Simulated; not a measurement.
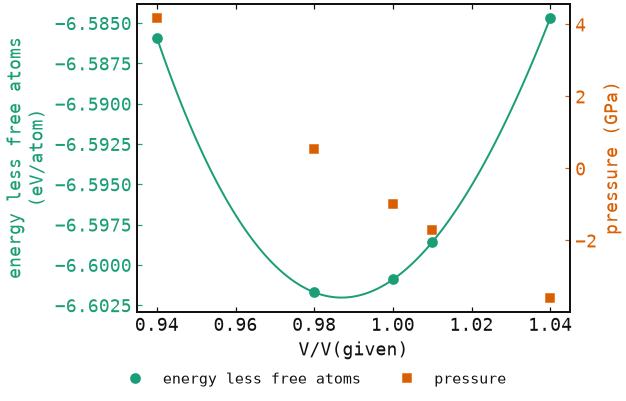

Calculation: periodic Kohn-Sham DFT of a crystal at fixed atoms, scaled to the stated factor times the given cell; pressure positive in compression, energy less spherical unpolarised free atoms. Level: PBEsol.

method all-electron LAPW; relativity scalar; k mesh 7×7×7; occupations Fermi–Dirac; smearing width 0.02 eV; basis error target 0.25 (meV/atom); nucleus Gaussian.

Cell as given: a = 4.277 Å, b = 4.277 Å, c = 4.277 Å, α = 60.00°, β = 60.00°, γ = 60.00°; 2 atoms.

**Figure.** Energy less free atoms and pressure against V/V(given) for LaSe, space group Fm-3m (No. 225).

V(given) is 27.65 Å³/atom.

A third-order Birch–Murnaghan fit gives V0 = 27.29 Å³/atom, B0 = 77 GPa and B′ = 4.1. The energy less free atoms is −6.5859 eV/atom at V/V(given) 0.94 and −6.5847 eV/atom at 1.04; the lowest computed point is at V/V(given) 0.98 (−6.6017 eV/atom), and no other minimum shows. The pressure falls from 4.172 GPa at V/V(given) 0.94 to −3.586 GPa at 1.04, and changes sign near 0.99.

Limits of the calculation: no spin-orbit coupling on heavy atoms.

Input of one of the runs behind the figure:
```
crystal:
  lattice:
    - [0.0, 3.024, 3.024]
    - [3.024, 0.0, 3.024]
    - [3.024, 3.024, 0.0]
  atoms:
    - { symbol: La, position: [0.0, 0.0, 0.0] }
    - { symbol: Se, position: [0.5, 0.5, 0.5] }
kpoints:
  mp_grid: { grid: [7, 7, 7] }
  band_path:
    path:
      - [0.0, 0.0, 0.0]
      - [0.5, 0.0, 0.5]
      - [0.625, 0.25, 0.625]
      - [0.375, 0.375, 0.75]
      - [0.0, 0.0, 0.0]
      - [0.5, 0.5, 0.5]
      - [0.5, 0.25, 0.75]
      - [0.5, 0.0, 0.5]
    npoints: 14
scf:
  occupations: { method: fermi_dirac, width: 0.02 }
hamiltonian:
  xc: pbesol
  pseudopotentials: { kind: all_electron, lapw: { basis_error: 0.00025 } }
output:
  forces: true
  stress: true
  eigenvalues: true
  populations: true
  dos: { projected: true, de: 0.2, e_range: [-14, 8] }
```

Run as:
```bash
dft run input.yaml --threads 1 --pin off --max-ram 3072MiB --backend cpu --events-out ev --progress --plain --runs-dir out
```

Cost: 5 timed runs behind this (inputs of 2 atoms) took 14 to 24 s of wall time each (median 15 s), on one thread of Arm Neoverse V1. The hosts were shared, so the times are rough. The program was a development build.
